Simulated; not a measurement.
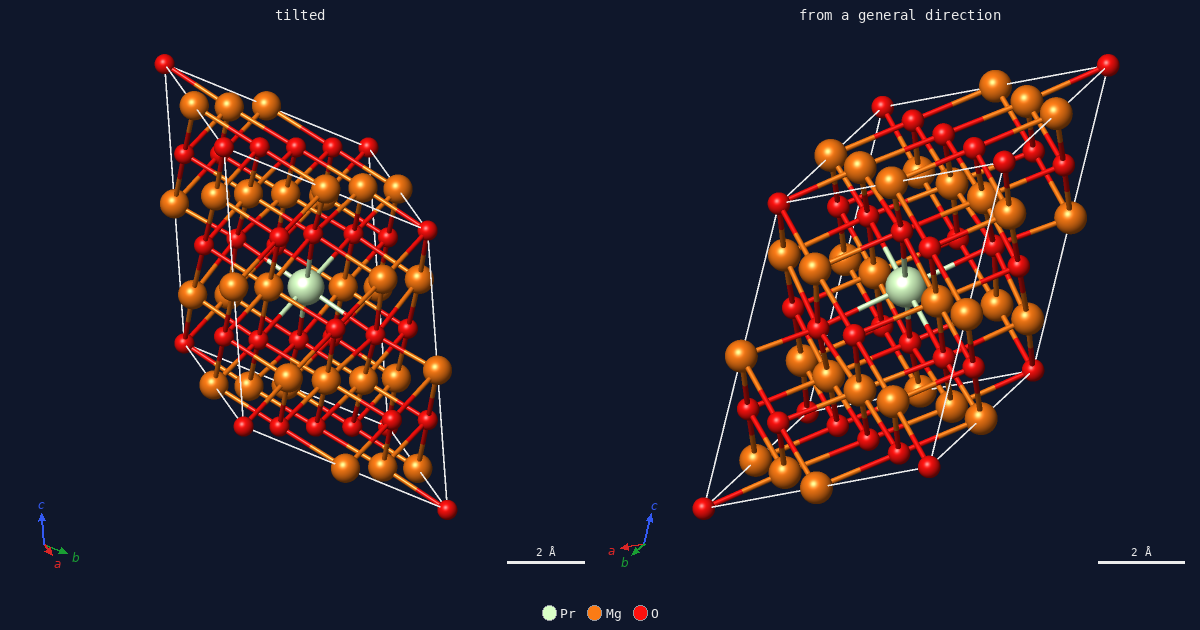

A ball-and-stick rendering, viewed slightly off an axis and from a general direction. The lines enclose the supercell; boundary atoms appear with their images. The host is MgO, in a cell of 32 sites, and the cell is neutral.

Q: Where does the cell differ from the host, and how?

A: Praseodymium on a magnesium site (a substitutional impurity). It is bonded to six O in an octahedral arrangement at about 2.3 Å.

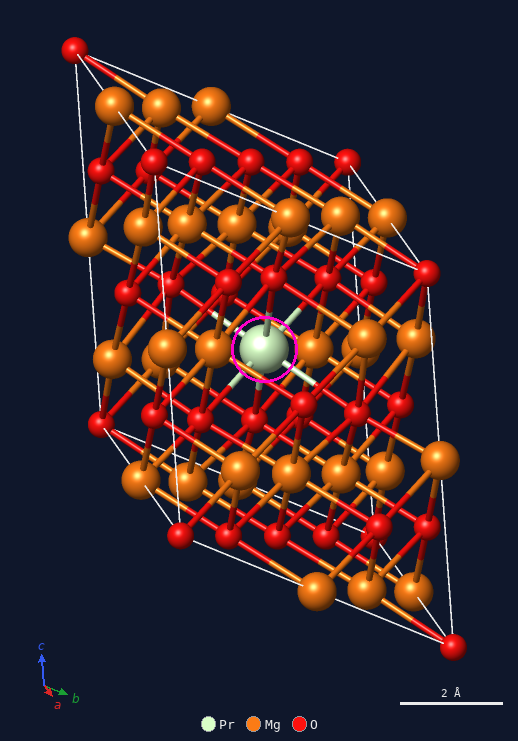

The same cell with a ring at the defect's site.

The atoms were relaxed in the host's cell with DFT PBE+U, scalar-relativistic, plane waves, PAW.

Run time: a run of the PBE+U relaxation behind this (32 atoms in its input) took 30 s of wall time on 8 threads of Arm Neoverse V2, with a peak memory of 1.2 GiB. The machine was shared, so the time is rough. The program was a development build.
